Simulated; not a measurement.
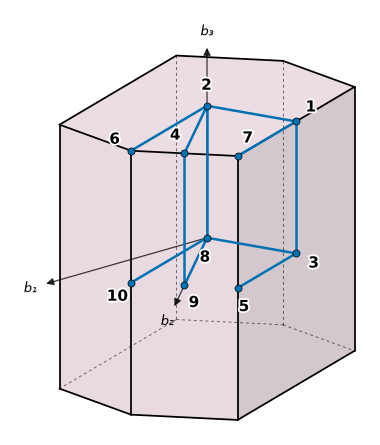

For SnS, a calculation's input that goes back to an entry of the Crystallography Open Database (an earlier step may have relaxed or displaced it): the first Brillouin zone of a base-centred orthorhombic lattice (oC; extended symbol oC1) is drawn with its special points numbered. Symmetry computed with spglib at a tolerance of 0.002 Å; standard conventional cell.

a = 4.148 Å, b = 11.480 Å, c = 4.177 Å, α = 90.00°, β = 90.00°, γ = 90.00°.

Labels and path follow the convention of Hinuma et al. (2017), as computed by seekpath; the arrows show the directions of the reciprocal primitive vectors b₁, b₂, b₃, in which coordinates are given.

Which special point is each number?

Answer.
```tsv
no.	label	coordinates
1	T	(−1/2, 1/2, 1/2)
2	Z	(0, 0, 1/2)
3	Y	(−1/2, 1/2, 0)
4	R	(0, 1/2, 1/2)
5	C₀	(−0.283, 0.717, 0)
6	A₀	(0.283, 0.283, 1/2)
7	E₀	(−0.283, 0.717, 1/2)
8	Γ	(0, 0, 0)
9	S	(0, 1/2, 0)
10	Σ₀	(0.283, 0.283, 0)
```

Run time: the PBEsol single point behind this (16 atoms in its input) took 6 s of wall time on 4 threads of Intel Xeon Platinum 8488C (Sapphire Rapids). The host was shared with other jobs. The program was a development build.
